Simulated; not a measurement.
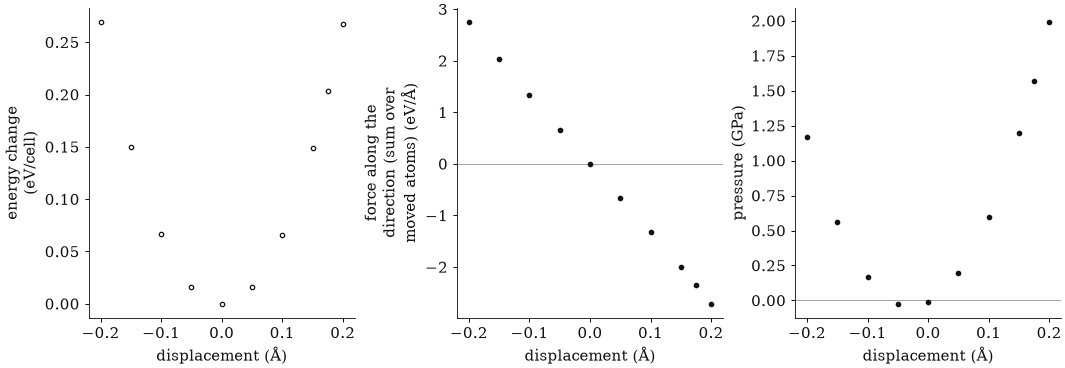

The figure shows the energy change, force along the direction (sum over moved atoms) and pressure against displacement for CoSi, space group P2_13 (No. 198).

Starting cell:
```xyz
8
Lattice="4.3858 0.0000 0.0000 0.0000 4.3858 0.0000 0.0000 0.0000 4.3858" Properties=species:S:1:pos:R:3 pbc="T T T"
Co    0.6388    0.6388    0.6388
Co    1.5541    3.7471    2.8317
Co    2.8317    1.5541    3.7471
Co    3.7471    2.8317    1.5541
Si    3.6987    3.6987    3.6987
Si    2.8800    0.6871    1.5058
Si    1.5058    2.8800    0.6871
Si    0.6871    1.5058    2.8800
```

How it was computed, with an electronic-structure code: one atom of a crystal moved along a line, all else fixed, by plane-wave density functional theory with PAW datasets, free energies less that of the undisturbed cell, pressure positive in compression; scalar-relativistic. Level: PBEsol, no spin polarisation.

wave cutoff 420 eV; k mesh 10×10×10; occupations Gaussian; smearing width 0.15 eV; k shift (0, 0, 0) (mesh steps); start relaxed; moved atom 1; direction (0.3393, −0.4735, −0.8128) (Cartesian unit vector).

### Is the given structure stable along this path?

Yes: the energy rises on both sides of the starting structure, which is therefore a minimum along this path.

### Read off the course of the force along the direction (sum over moved atoms).

It falls from 2.76 eV/Å at displacement −0.200 Å to −2.72 eV/Å at 0.200 Å, and changes sign near 0.000 Å.

Limits of the calculation: no spin polarisation, a magnetic state may lie lower.

The computed values:

| displacement (Å) | energy change (eV/cell) | force along the direction (sum over moved atoms) (eV/Å) | pressure (GPa) |
| --- | --- | --- | --- |
| −0.200 | 0.2696 | 2.76 | 1.172 |
| −0.150 | 0.1502 | 2.03 | 0.564 |
| −0.100 | 0.0663 | 1.33 | 0.166 |
| −0.050 | 0.0165 | 0.66 | −0.024 |
| 0.000 | 0.0000 | 0.00 | −0.014 |
| 0.050 | 0.0164 | −0.66 | 0.194 |
| 0.100 | 0.0659 | −1.32 | 0.599 |
| 0.150 | 0.1492 | −2.01 | 1.199 |
| 0.175 | 0.2037 | −2.36 | 1.571 |
| 0.200 | 0.2671 | −2.72 | 1.993 |

Time and hardware: 10 of the runs behind this (PBEsol single point; inputs of 8 atoms) took 22 to 47 s of wall time each (median 36 s), on 2 threads of AMD EPYC 9R45 (Zen 5) or Arm Neoverse V2. Launch command: `dft run input.yaml --threads 2 --pin off --max-ram 5120MiB --backend cpu --events-out ev --progress --plain --runs-dir out`. The hosts were shared, so the times are rough. The program was a development build.
